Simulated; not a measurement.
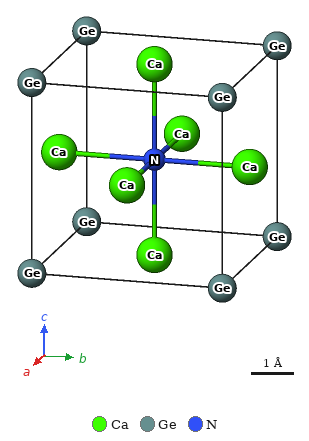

Phonons of crystalline Ca₃GeN, space group Pm-3m (No. 221), at the zone centre. A ball-and-stick model of the cell of the calculation, seen slightly off an axis. Only the shorter bonds are drawn.

The calculation used an electronic-structure code, DFT PBE, scalar-relativistic, plane waves, PAW. Set-up: plane-wave cutoff 420 eV; k-point mesh 8 × 8 × 8; occupations fermi dirac; smearing width 0.15 eV; no spin polarisation.

The frequencies depend somewhat on the k-mesh and the smearing.

> List the optical modes.

The calculation's cell holds 5 atoms, so there are 12 optical modes, in 4 levels. The optical modes span 3T₁u + T₂u. No level is unstable.

```csv
level,symmetry,frequency (cm⁻¹),activity
1,T₁u,111,infrared-active
2,T₂u,133,silent
3,T₁u,251,infrared-active
4,T₁u,327,infrared-active
```

In this calculation the crystal has no gap, so free carriers would screen its infrared response.

The modes drawn as arrows (one member of each degenerate set):

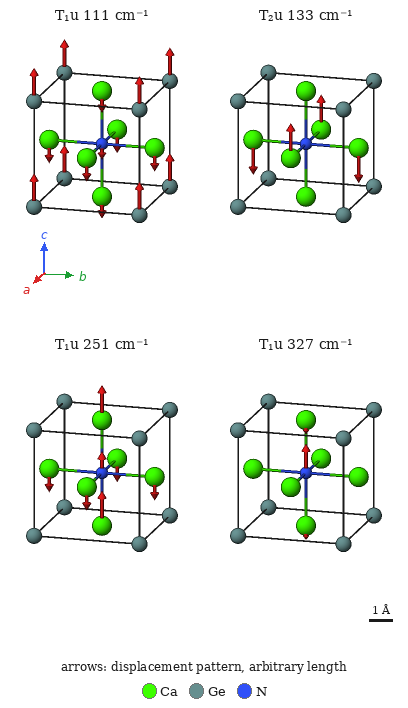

Cost: the PBE phonon run behind this took 6.8 min of wall time on one thread of AMD EPYC 9R45 (Zen 5), with a peak memory of 1.4 GiB. The command was `dft run input.yaml --threads 1 --pin off --max-ram 2560MiB --backend cpu --events-out ev --progress --plain --runs-dir out`. The host was shared, and the program was a development build.
